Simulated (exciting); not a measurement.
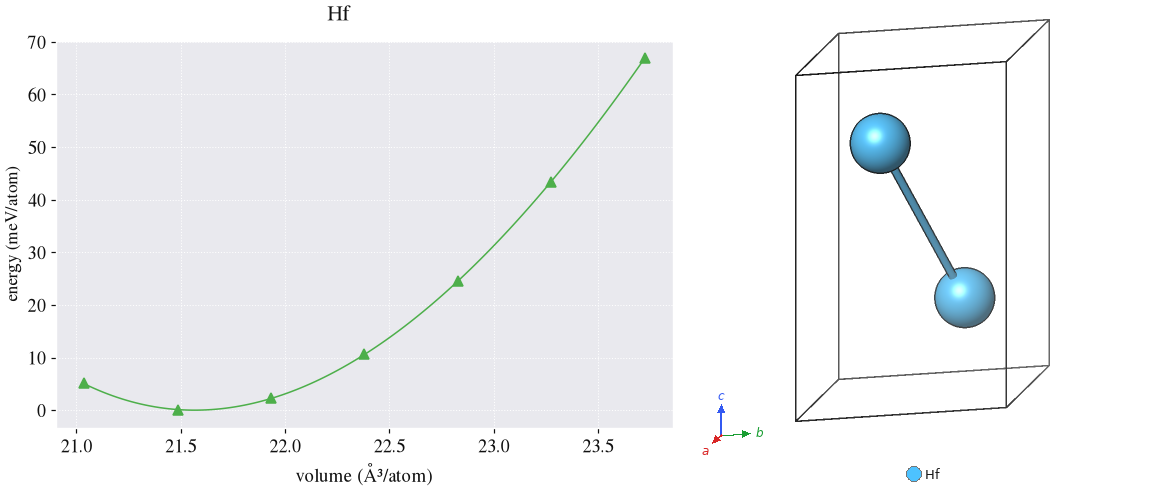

The picture above shows the energy against volume for Hf, space group P6_3/mmc (No. 194). The conventional cell is drawn beside the plot.

Structure:
```cif
data_structure
_symmetry_space_group_name_H-M 'P 1'
_symmetry_Int_Tables_number 1
_cell_length_a 3.1967
_cell_length_b 3.1967
_cell_length_c 5.0578
_cell_angle_alpha 90.000
_cell_angle_beta 90.000
_cell_angle_gamma 120.000
_cell_volume 44.76
loop_
_atom_site_label
_atom_site_type_symbol
_atom_site_fract_x
_atom_site_fract_y
_atom_site_fract_z
_atom_site_occupancy
Hf1 Hf 0.66667 0.33333 0.75000 1
Hf2 Hf 0.33333 0.66667 0.25000 1
```

Computed with exciting sodium: all-electron LAPW DFT, no spin polarisation; energies at scaled volumes of the given cell, shape and fractions fixed, counted from the fit's minimum, third-order Birch-Murnaghan fit. Level: PBEsol.

- k mesh: 10×10×5
- occupations: Fermi–Dirac
- smearing width: 0.05 eV
- potentials: all electron LAPW+lo, shipped species files
- program settings: rgkmax 9

What equilibrium volume and bulk modulus follow from the curve?

A third-order Birch–Murnaghan fit gives V0 = 21.57 Å³/atom, B0 = 118 GPa and B′ = 4.5.

Caveats: the atomic fractions, and in a volume scan the shape, are frozen while scaling, which makes layered, chain and framework solids too stiff.

Cost: 7 of the runs behind this (PBEsol equation of state; inputs of 2 atoms) took 3.1 to 4.1 min of wall time each (median 3.7 min), on one thread of Intel Xeon at 2.5 GHz (Skylake/Cascade Lake). Launch command: `OMP_NUM_THREADS=1 exciting_smp`. The hosts were shared, so the times are rough.
